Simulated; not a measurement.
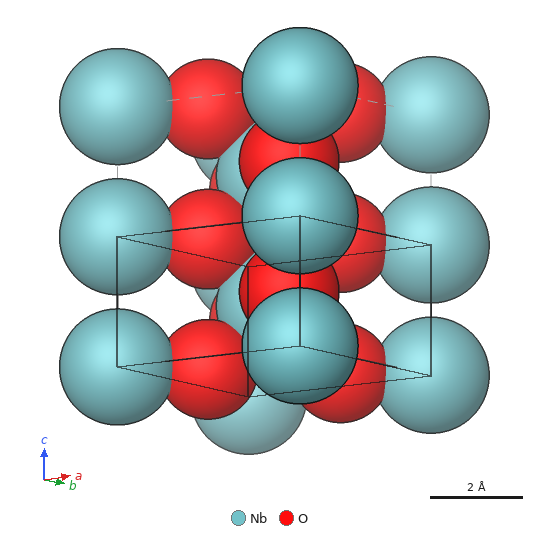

Drawn in the space-filling manner and seen from a general direction. The picture spans 1×1×2 cells, one conventional unit cell being drawn with solid lines.

What is this?

The material is NbO2. It takes space group P4_2/mnm (No. 136) on a primitive tetragonal lattice. Among the common structure types it is rutile. Cell content 2 Nb, 4 O; Z = 2. About every Nb there are six O and two Nb (about 2.0 to 2.1 Å to O, 2.9 Å to Nb). O is linked to three Nb at about 2.0 to 2.1 Å.

Origin of the cell: a structure listed in the Materials Project. It was relaxed with the program, DFT PBE, scalar-relativistic, plane waves, PAW under a constraint or pressure on the cell, so some stress remains.

At this level of theory the cell isn't at rest (compressed, at 5 GPa), so its distances can differ from those at equilibrium, the more so the softer the solid.

Timing: the run behind this (6 atoms in its input) took 56 s on one thread of Intel Xeon Platinum 8259CL (Skylake/Cascade Lake), with a peak memory of 0.53 GiB. The host was shared with other jobs. The program was a development build.
